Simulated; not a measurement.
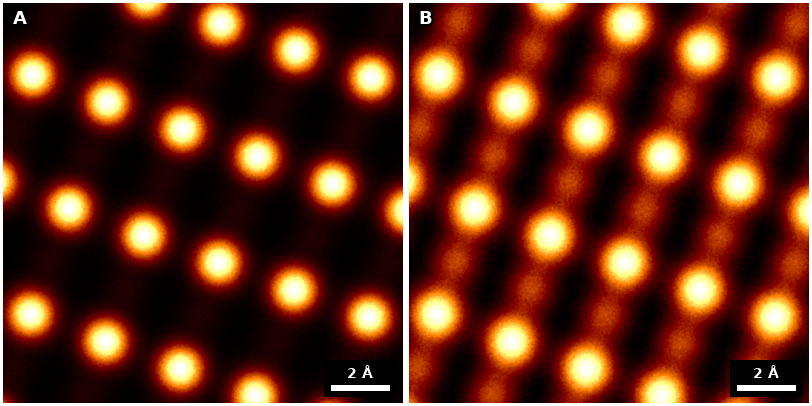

Two simulated images of the same area of TlCl (Pm-3m, No. 221) along [110], with a probe of 1.24 Å. One is incoherent Z contrast (Z^1.8 per atom), the other the projected potential of neutral atoms blurred by the probe (iDPC-like, thin sample). Brightness is counted from the darkest point of the image. Shot noise was added. Atomic positions: the end point of a relaxation with DFT, PBE-D4, plane waves, PAW.

Question: Which panel is which, and how can one tell?

Answer: A is the Z-contrast image and B the potential image. The columns of 1 Cl per repeat reach about 6 % of the brightest peak (1 Tl) in A but about 38 % in B, mainly since the potential grows much more slowly with atomic number. The Cl columns show clearly in B alone.

Cost: the PBE-D4 relaxation behind this (2 atoms in its input) took 2.7 s of wall time on 2 threads (processor not recorded). The program was a development build.
